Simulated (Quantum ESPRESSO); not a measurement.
# Projected density-of-states run, with input and output: NaCl (part 2 of 2)

The same run, continued: NaCl (Fm-3m, 2 atoms in the cell); Kohn-Sham DFT of a periodic cell, PBE with TS, PseudoDojo 0.5 SR PBE stringent, no spin polarisation (Quantum ESPRESSO 7.5); cutoff 1197.3 eV, 8×8×8 k-mesh, fermi-dirac of 0.025 eV. The structure derives from a Materials Project entry.

Geometry of the input (Å; fractional positions):
```
0.0000  2.7941  2.7941
2.7941  0.0000  2.7941
2.7941  2.7941  0.0000
Cl 0.5000  0.5000  0.5000
Na 0.0000  0.0000  0.0000
```

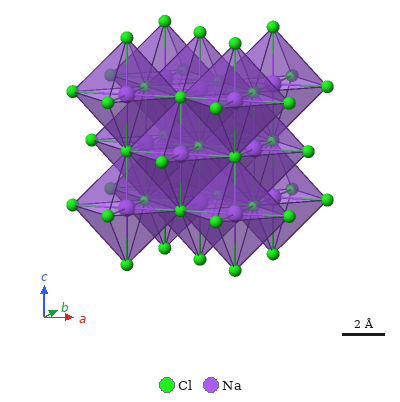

Figure 1. The structure (polyhedral view of the cell 4 times as large as that of the calculation, set on its symmetry axes, seen slightly off an axis; polyhedra are completed across the faces of the cell).

Log, continued
```
     End of self-consistent calculation

          k = 0.0000 0.0000 0.0000 (  4111 PWs)   bands (ev):

   -47.6039 -19.5305 -19.5304 -19.5304 -11.5060   1.2202   1.2203   1.2236
     6.3362  12.2342  12.2346  12.2567  14.4013  14.4013

          k = 0.0884 0.0884-0.0884 (  4095 PWs)   bands (ev):

   -47.6038 -19.5354 -19.5308 -19.5307 -11.4552   0.8302   1.1770   1.1801
     6.8481  11.6893  12.4329  12.4500  14.1610  14.1640

          k = 0.1768 0.1768-0.1768 (  4089 PWs)   bands (ev):

   -47.6035 -19.5472 -19.5316 -19.5316 -11.3288   0.0634   1.0758   1.0794
     7.8244  11.1643  12.5487  12.5555  14.3744  14.3875

          k = 0.2652 0.2652-0.2652 (  4122 PWs)   bands (ev):

   -47.6031 -19.5590 -19.5325 -19.5324 -11.1968  -0.5689   0.9791   0.9832
     8.3464  11.5299  12.2794  12.2822  15.7003  15.7159

          k =-0.3536-0.3536 0.3536 (  4092 PWs)   bands (ev):

   -47.6030 -19.5638 -19.5328 -19.5327 -11.1403  -0.8070   0.9402   0.9445
     8.4129  11.9950  12.1453  12.1474  16.3197  17.1311

          k = 0.1768 0.0000 0.0000 (  4100 PWs)   bands (ev):

   -47.6038 -19.5351 -19.5318 -19.5317 -11.4396   0.8071   1.1173   1.1198
     7.0162  11.3935  12.6122  12.6268  13.4829  14.6123

          k = 0.2652 0.0884-0.0884 (  4092 PWs)   bands (ev):

   -47.6035 -19.5435 -19.5330 -19.5324 -11.3417   0.2492   1.0095   1.0166
     7.8686  10.8328  12.4403  12.9195  13.5305  14.9026

          k = 0.3536 0.1768-0.1768 (  4122 PWs)   bands (ev):

   -47.6032 -19.5544 -19.5339 -19.5336 -11.2145  -0.3549   0.8690   0.9158
     8.6233  10.9437  11.8362  12.7386  14.7236  16.0254

          k =-0.2652-0.4419 0.4419 (  4101 PWs)   bands (ev):

   -47.6030 -19.5610 -19.5351 -19.5338 -11.1334  -0.6848   0.7442   0.8888
     8.8115  11.4321  11.8012  12.4845  16.0737  17.1439

          k =-0.1768-0.3536 0.3536 (  4119 PWs)   bands (ev):

   -47.6030 -19.5596 -19.5358 -19.5328 -11.1507  -0.6120   0.7139   0.9424
     8.8153  11.4927  11.6883  12.4666  15.5270  17.1745

          k =-0.0884-0.2652 0.2652 (  4101 PWs)   bands (ev):

   -47.6033 -19.5512 -19.5352 -19.5315 -11.2549  -0.1731   0.8049   1.0491
     8.4656  10.9399  12.0740  12.7425  13.9630  15.7727

          k = 0.0000-0.1768 0.1768 (  4081 PWs)   bands (ev):

   -47.6036 -19.5411 -19.5332 -19.5307 -11.3804   0.4219   0.9979   1.1490
     7.5353  11.1619  12.5163  12.7848  13.4850  14.6367

          k = 0.3536 0.0000 0.0000 (  4088 PWs)   bands (ev):

   -47.6033 -19.5445 -19.5350 -19.5349 -11.2864   0.0961   0.8858   0.8887
     8.3603  10.1985  12.0678  13.6278  13.6412  15.1951

          k = 0.4419 0.0884-0.0884 (  4099 PWs)   bands (ev):

   -47.6031 -19.5504 -19.5368 -19.5363 -11.1932  -0.2412   0.6993   0.7884
     9.0076   9.9737  11.5649  13.7839  14.5717  16.0983

          k =-0.1768-0.5303 0.5303 (  4097 PWs)   bands (ev):

   -47.6029 -19.5547 -19.5399 -19.5362 -11.1161  -0.4359   0.4094   0.7625
     9.3630  10.4982  11.3446  13.4267  15.3620  17.2148

          k =-0.0884-0.4419 0.4419 (  4110 PWs)   bands (ev):

   -47.6028 -19.5551 -19.5425 -19.5348 -11.1025  -0.4107   0.2186   0.8238
     9.6355  10.7776  11.3623  13.1581  15.5130  15.7384

          k = 0.0000-0.3536 0.3536 (  4121 PWs)   bands (ev):

   -47.6030 -19.5535 -19.5406 -19.5328 -11.1610  -0.3130   0.3842   0.9414
     9.4543  10.8260  11.2378  13.0422  14.3319  17.1364

          k = 0.5303-0.0000 0.0000 (  4100 PWs)   bands (ev):

   -47.6029 -19.5512 -19.5382 -19.5382 -11.1449  -0.3831   0.6747   0.6779
     8.9418   9.4029  11.9629  15.0384  15.0496  15.9390

          k =-0.0884-0.6187 0.6187 (  4117 PWs)   bands (ev):

   -47.6028 -19.5522 -19.5411 -19.5386 -11.0979  -0.4455   0.4531   0.6432
     9.0706   9.4960  12.1207  14.7841  15.5541  17.2002

          k = 0.0000-0.5303 0.5303 (  4103 PWs)   bands (ev):

   -47.6027 -19.5493 -19.5474 -19.5371 -11.0805  -0.2667   0.0424   0.7015
     9.4296  10.2359  11.7703  14.0197  14.9040  16.5517

          k =-0.7071 0.0000 0.0000 (  4088 PWs)   bands (ev):

   -47.6027 -19.5532 -19.5396 -19.5395 -11.0901  -0.5344   0.5924   0.5957
     8.7897   9.1306  12.6099  16.1902  16.1974  16.3289

          k = 0.3536 0.1768 0.0000 (  4091 PWs)   bands (ev):

   -47.6032 -19.5490 -19.5366 -19.5330 -11.2464  -0.0896   0.7285   0.9540
     8.7077  10.4636  11.7572  13.3914  13.7255  15.8922

          k =-0.2652-0.4419 0.6187 (  4106 PWs)   bands (ev):

   -47.6030 -19.5547 -19.5391 -19.5343 -11.1480  -0.3966   0.4965   0.8410
     9.3854  10.7725  11.1394  13.1243  14.9005  17.3754

          k =-0.1768-0.3536 0.5303 (  4102 PWs)   bands (ev):

   -47.6029 -19.5572 -19.5396 -19.5352 -11.1062  -0.5216   0.4145   0.7859
     9.4910  10.8194  11.4670  12.9376  15.5704  16.8465

          k =-0.1768-0.5303 0.7071 (  4099 PWs)   bands (ev):

   -47.6029 -19.5519 -19.5401 -19.5377 -11.1261  -0.3541   0.4856   0.6614
     9.4545   9.8594  11.3992  14.0107  15.1848  17.2336

          k =-0.0884-0.4419 0.6187 (  4114 PWs)   bands (ev):

   -47.6028 -19.5511 -19.5440 -19.5385 -11.0844  -0.2850   0.1596   0.6062
     9.8091  10.3603  11.2777  13.3402  15.6350  17.1145

          k = 0.0000-0.3536 0.5303 (  4100 PWs)   bands (ev):

   -47.6028 -19.5516 -19.5447 -19.5366 -11.0936  -0.2465   0.0810   0.6998
    10.2287  10.4897  10.8822  13.2119  15.6596  15.8846

          k =-0.7071 0.1768-0.0000 (  4122 PWs)   bands (ev):

   -47.6027 -19.5512 -19.5415 -19.5408 -11.0807  -0.3980   0.3915   0.5099
     9.3202   9.6388  12.0808  14.0287  16.4106  17.3434

          k =-0.7071 0.3536 0.0000 (  4128 PWs)   bands (ev):

   -47.6027 -19.5464 -19.5463 -19.5420 -11.0713  -0.0379  -0.0321   0.4287
    10.1151  10.8457  10.8556  12.6330  17.0149  17.0281

     the Fermi energy is     5.3481 ev

!    total energy              =    -124.52006945 Ry
     estimated scf accuracy    <          3.2E-11 Ry
     smearing contrib. (-TS)   =       0.00000000 Ry
     internal energy E=F+TS    =    -124.52006945 Ry

     The total energy is F=E-TS. E is the sum of the following terms:
     one-electron contribution =     -73.21332528 Ry
     hartree contribution      =      41.00503788 Ry
     xc contribution           =     -22.83911435 Ry
     ewald contribution        =     -69.44473798 Ry
     Dispersion Correction     =      -0.02792972 Ry

     convergence has been achieved in   8 iterations

     Forces acting on atoms (cartesian axes, Ry/au):

     atom    1 type  1   force =     0.00000000   -0.00000000    0.00000000
     atom    2 type  2   force =    -0.00000000    0.00000000   -0.00000000

     Total force =     0.000000     Total SCF correction =     0.000000

     Computing stress (Cartesian axis) and pressure

          total   stress  (Ry/bohr**3)                   (kbar)     P=       27.13
   0.00018445  -0.00000000  -0.00000000           27.13       -0.00       -0.00
  -0.00000000   0.00018445   0.00000000           -0.00       27.13        0.00
  -0.00000000   0.00000000   0.00018445           -0.00        0.00       27.13

=------------------------------------------------------------------------------=
   JOB DONE.
=------------------------------------------------------------------------------=
```

File projwfc.out
```
This program is part of the open-source Quantum ESPRESSO suite
     for quantum simulation of materials; please cite
         "P. Giannozzi et al., J. Phys.:Condens. Matter 21 395502 (2009);
         "P. Giannozzi et al., J. Phys.:Condens. Matter 29 465901 (2017);
         "P. Giannozzi et al., J. Chem. Phys. 152 154105 (2020);
          URL
     in publications or presentations arising from this work. More details at

     ./tmp/pwscf.save/

     IMPORTANT: XC functional enforced from input :
     Exchange-correlation= PBE
                           (   1   4   3   4   0   0   0)
     Any further DFT definition will be discarded
     Please, verify this is what you really want

     G-vector sticks info
     --------------------
     sticks:   dense  smooth     PW     G-vecs:    dense   smooth      PW
     Sum        1357    1357    397                32743    32743    5161

     Using Slab Decomposition

   TS-vdW initialization
   ---------------------

   Determining TS-vdW damping function parameters...
     ddamp = 20.000000
     sR =  0.940000
   Initializing species #   1 with atomic symbol Cl
     Equispaced/Uniform radial atomic grid detected...
     Radial grid parameter: NrgpA is  1028.
     Radial grid parameter: gfctrA is  1.000000.
     Radial grid parameter: dxA is  0.010000.
     The number of valence electrons, eref, is         6.999994911661783.
     The reference free atom volume, vref, is        65.220732578130949 bohr^3.
     Determining intial radial grid cutoff...
     An acceptable radial grid cutoff was determined by retaining  667 of 1028 radial grid points.
     The magnitude of the atomic pseudo-density at the radial grid cutoff is  4.688358E-06.
     Using this radial grid cutoff value of         6.660000000000000 au:
     The free atom volume computed with this cutoff is        64.580098131484732 bohr^3 with an error of  0.982%.
     Linear grid spacing was computed as:         0.007660000000000 bohr.
     The free atom static dipole polarizability is     15.000000 bohr^3.
     The free atom homonuclear C6 coefficient is     94.600000 Hartree bohr^6.
     The free atom vdW radius is      3.710000 bohr.
   Initializing species #   2 with atomic symbol Na
     Equispaced/Uniform radial atomic grid detected...
     Radial grid parameter: NrgpA is  1992.
     Radial grid parameter: gfctrA is  1.000000.
     Radial grid parameter: dxA is  0.010000.
     The number of valence electrons, eref, is         8.999998957449518.
     The reference free atom volume, vref, is       122.427475361759036 bohr^3.
     Determining intial radial grid cutoff...
     An acceptable radial grid cutoff was determined by retaining 1319 of 1992 radial grid points.
     The magnitude of the atomic pseudo-density at the radial grid cutoff is  1.644331E-07.
     Using this radial grid cutoff value of        13.180000000000000 au:
     The free atom volume computed with this cutoff is       121.210904018517894 bohr^3 with an error of  0.994%.
     Linear grid spacing was computed as:         0.014180000000000 bohr.
     The free atom static dipole polarizability is    162.700000 bohr^3.
     The free atom homonuclear C6 coefficient is   1556.000000 Hartree bohr^6.
     The free atom vdW radius is      3.730000 bohr.

     Optimized tetrahedron method (read from file)
     [opt_tetra]  Optimized tetrahedron method is used.

     Calling projwave ....

  Problem Sizes
  natomwfc =            9
  nbnd     =           14
  nkstot   =           72
  npwx     =         4128
  nkb      =           26

     Atomic states used for projection
     (read from pseudopotential files):

     state #   1: atom   1 (Cl ), wfc  1 (l=0 m= 1)
     state #   2: atom   1 (Cl ), wfc  2 (l=1 m= 1)
     state #   3: atom   1 (Cl ), wfc  2 (l=1 m= 2)
     state #   4: atom   1 (Cl ), wfc  2 (l=1 m= 3)
     state #   5: atom   2 (Na ), wfc  1 (l=0 m= 1)
     state #   6: atom   2 (Na ), wfc  2 (l=1 m= 1)
     state #   7: atom   2 (Na ), wfc  2 (l=1 m= 2)
     state #   8: atom   2 (Na ), wfc  2 (l=1 m= 3)
     state #   9: atom   2 (Na ), wfc  3 (l=0 m= 1)

[... projections at each k point ...]
Lowdin Charges:

     Atom #   1: total charge =   7.6423, s =  1.8824,
     Atom #   1: total charge =   7.6423, p =  5.7599, pz=  1.9200, px=  1.9200, py=  1.9200,
     Atom #   2: total charge =   8.3199, s =  2.3213,
     Atom #   2: total charge =   8.3199, p =  5.9986, pz=  1.9995, px=  1.9995, py=  1.9995,
     Spilling Parameter:   0.0024

=------------------------------------------------------------------------------=
   JOB DONE.
=------------------------------------------------------------------------------=
```

Summary

```json
{"quantity": "outcome", "value": "converged"}
{"quantity": "space group (tolerance 0.01 Å)", "value": "Fm-3m (225)"}
{"quantity": "electrons treated", "value": "16"}
{"quantity": "free energy", "value": "−1694.1819 eV"}
{"quantity": "Fermi energy of the self-consistent step", "value": "5.348 eV"}
{"quantity": "gap on the k-point mesh", "value": "5.11 eV"}
{"quantity": "pressure", "value": "2.71 GPa"}
{"quantity": "largest force (length of the vector)", "value": "under 0.001 eV/Å"}
{"quantity": "hardware", "value": "1 thread of AMD EPYC (Zen 3), 24 GiB of memory available, shared host"}
{"quantity": "wall time", "value": "48 s"}
{"quantity": "peak memory", "value": "0.21 GiB"}
```
